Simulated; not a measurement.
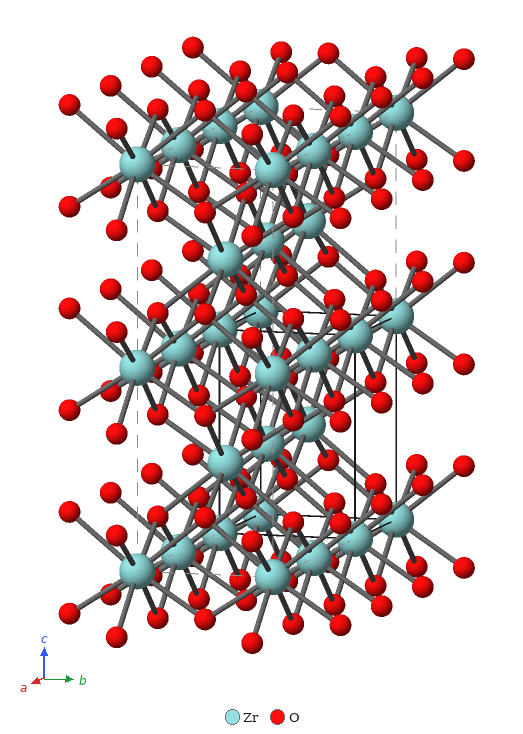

Ball-and-stick representation of a periodic structure, projected slightly off an axis. The structure is repeated 3×1×2 times; solid lines mark one conventional unit cell. A few atoms beyond the faces are included.

ZrO2, space group P4_2/nmc (No. 137), a = 3.46 Å, b = 3.46 Å, c = 5.02 Å, α = 90.00°, β = 90.00°, γ = 90.00°.

The numbers come from an electronic-structure code, DFT, r2SCAN, plane waves, PAW, using a plane-wave cutoff of 500 eV, the zone sampled with 6×6×4 points, no spin polarisation.

**What is the band gap, if any?**

An insulator at this level, with a gap of 4.62 eV, indirect; the smallest direct gap is 4.91 eV.

**How large is ε∞?**

ε∞ averages 5.2.

It derives from a structure listed in the Materials Project. The cell was then strained or its atoms displaced on purpose. It went into a calculation with the program.

Timing: the run behind this (6 atoms in its input) took 18 s on one NVIDIA H100 GPU, with 2 threads of AMD EPYC 7R13 (Zen 3). The host was shared, so the time is rough. The program was a development build.
